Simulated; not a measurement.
A series of calculations on ZnSe

### Relaxation

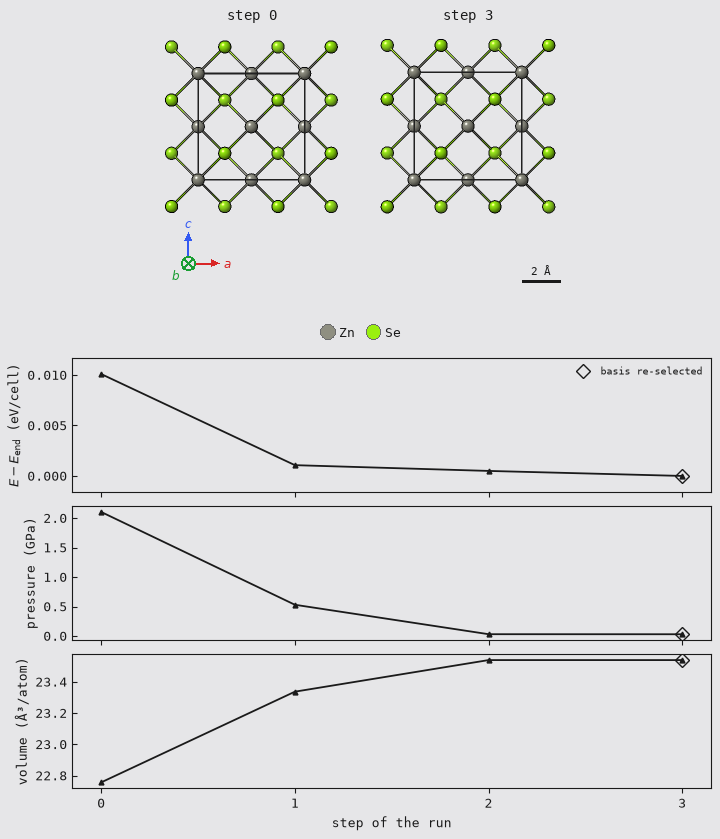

First and last geometry of a relaxation of crystalline ZnSe (set up in F-43m), with the history of the run. Style: ball-and-stick. Shown: the conventional cell (4 times the calculation's cell), along the b axis. Lengths and directions refer to the drawn axes.

The calculation used an electronic-structure code, DFT PBE, scalar-relativistic, plane waves, PAW. (plane-wave cutoff 420 eV; k-point mesh 8 × 8 × 8; occupations gaussian; smearing width 0.02 eV; no spin polarisation; cell and atoms relaxed; force threshold 0.005 eV/Å; at most 80 steps)

Read the history and describe the run.

It converged. The atoms keep their places relative to the cell (all moves are under 0.005 Å). The volume changes by +3.4 %, with a = b = c 5.668 → 5.732 Å (+1.1 %). Among the contacts that change: Se–Zn 2.454 → 2.482 Å. The space group stays F-43m (No. 216). The energy falls by 10.1 meV per cell of the calculation in 2 accepted moves (3 points after the start). All forces vanish by symmetry, so only the cell relaxes. Pressure: 2.10 GPa at the start and 0.03 GPa at the end. At 1 point the geometry stayed and the basis and grid were re-selected for the new cell (energy shift of 0.5 meV per cell of the calculation at most each time).

| step | E − E(0), meV/atom | pressure, GPa | volume, Å³/atom | note |
| --- | --- | --- | --- | --- |
| 0 | 0.00 | 2.10 | 22.757 |  |
| 1 | -4.51 | 0.53 | 23.337 |  |
| 2 | -4.80 | 0.03 | 23.539 |  |
| 3 | -5.05 | 0.03 | 23.539 | same geometry, new basis |

### Relaxation

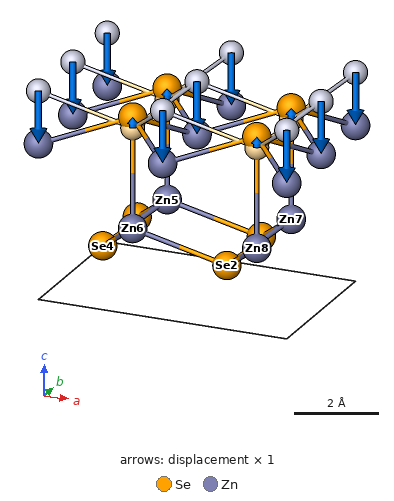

A constrained relaxation of a slab of composition ZnSe (cut from the F-43m phase). The starting structure is drawn faded, the final one solid; blue arrows show the displacements, at their true length.

The picture is a ball-and-stick view of the cell of the calculation, outlined in the plane, without the vacuum (origin shifted), seen slightly off an axis.

Case: clean slab, lower planes held. The slab is the (1 1 1) face of ZnSe. 8 atoms are held fixed.

Method: DFT PBE+D3(BJ), scalar-relativistic, plane waves, PAW.

The input:
```yaml
crystal:
  lattice:
    - [7.9972835124, 0.0, 0.0]
    - [-3.9986417562, 6.925850683, 0.0]
    - [0.0, 0.0, 20.0810966529]
  atoms:
    - { symbol: Se, position: [0.5, 0.0, 0.3983846171] }
    - { symbol: Se, position: [0.5, 0.5, 0.3983846171] }
    - { symbol: Se, position: [0.0, 0.0, 0.3983846171] }
    - { symbol: Se, position: [0.0, 0.5, 0.3983846171] }
    - { symbol: Zn, position: [0.1666666667, 0.8333333333, 0.4390307702] }
    - { symbol: Zn, position: [0.1666666667, 0.3333333333, 0.4390307702] }
    - { symbol: Zn, position: [0.6666666667, 0.8333333333, 0.4390307702] }
    - { symbol: Zn, position: [0.6666666667, 0.3333333333, 0.4390307702] }
    - { symbol: Se, position: [0.6666666667, 0.8333333333, 0.5609692298] }
    - { symbol: Se, position: [0.6666666667, 0.3333333333, 0.5609692298] }
    - { symbol: Se, position: [0.1666666667, 0.8333333333, 0.5609692298] }
    - { symbol: Se, position: [0.1666666667, 0.3333333333, 0.5609692298] }
    - { symbol: Zn, position: [0.3333333333, 0.6666666667, 0.6016153829] }
    - { symbol: Zn, position: [0.3333333333, 0.1666666667, 0.6016153829] }
    - { symbol: Zn, position: [0.8333333333, 0.6666666667, 0.6016153829] }
    - { symbol: Zn, position: [0.8333333333, 0.1666666667, 0.6016153829] }
basis:
  ecutwfc: 420
kpoints:
  mp_grid: { grid: [2, 2, 1] }
hamiltonian:
  xc: pbe
  dispersion: d3bj
scf:
  occupations: { method: gaussian, width: 0.05 }
output:
  forces: true
  eigenvalues: true
  write_density: true
  write_potential: true
  elf: true
  volumetric_format: npy
relax:
  adjacent_minimum: "off"
  f_tol: 0.03
  max_steps: 70
  constraints: [{ sites: [0, 1, 2, 3, 4, 5, 6, 7] }]
efield:
  axis: 3
  dipole_correction: true
  ramp_width: 0.04
```

Command:
```bash
dft run input.yaml --threads 4 --pin off --max-ram 10240MiB --backend cpu --events-out ev --progress --plain --runs-dir out
```

> Atoms of which element are displaced furthest, and by how much?

Zinc: up to 1.29 Å, against 0.27 Å for selenium.

> Describe the change and its energy.

The largest moves, 1.29 Å, are those of Zn13, Zn14, Zn15 and Zn16. Zn14 goes along the normal (−c). By element the largest moves are Zn 1.29 Å, Se 0.27 Å. The lattice vectors keep their values. Among the contacts that change: Zn5–Se11 2.449 → 2.716 Å, Se10–Zn14 2.449 → 2.424 Å. Among the angles between lasting bonds that change: Zn8–Se10–Zn14 109.5° → 72.2°. After 11 geometry steps the energy has fallen by 1.893 eV per cell of the calculation. The largest force component left free by the constraints goes from 1.5 to 0.0096 eV/Å. The forces were under the threshold at step 4 (counted from 0), but the run went on from there.

### A change

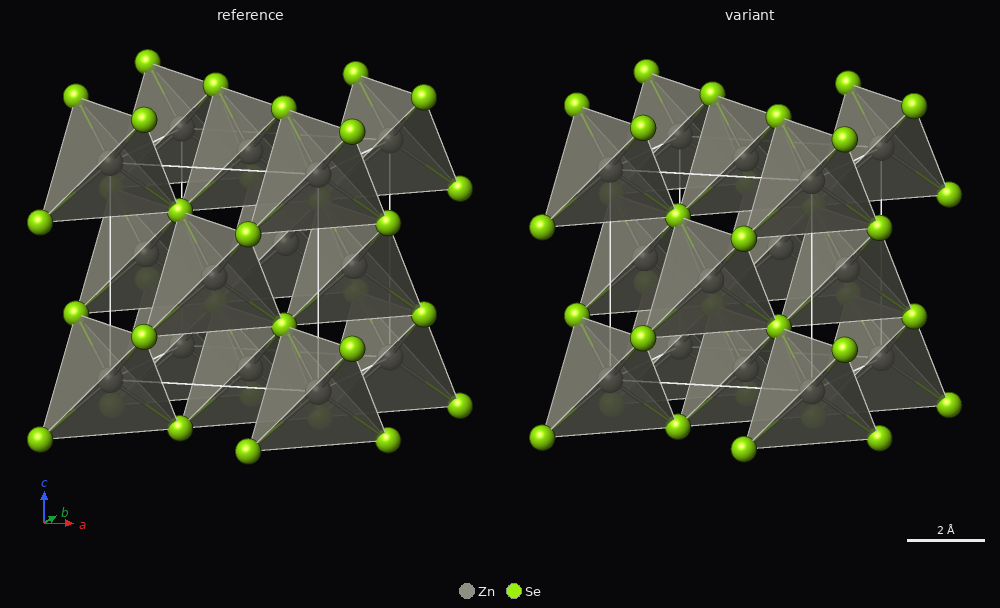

Left: a crystal of ZnSe (set up in F-43m). Right: the same structure after one change, at the same scale. A polyhedral model of the conventional cell (4 times the calculation's cell), seen slightly off an axis. Lengths and directions refer to the drawn axes.

Computed with an electronic-structure code, DFT PBE, scalar-relativistic, plane waves, PAW. Set-up: plane-wave cutoff 420 eV; k-point mesh 8 × 8 × 8; occupations gaussian; smearing width 0.02 eV; no spin polarisation.

**What distinguishes the right structure from the left one?**

All lengths are scaled by −3.1 % (volume −9.0 %), the atoms keeping their fractional coordinates. No relaxation follows.

**And its effect?**

It costs 40.6 meV per atom. The pressure goes from 0.0 to 6.7 GPa. All forces vanish by symmetry. Some distances before and after: Se–Zn 2.482 → 2.405 Å. The space group stays F-43m (No. 216).

Time and hardware: one of the runs behind this, the PBE+D3(BJ) relaxation (16 atoms in its input), took 11 min of wall time on 4 threads of Intel Xeon at 2.5 GHz (Skylake/Cascade Lake), with a peak memory of 1.8 GiB. The host was shared with other jobs. The program was a development build.
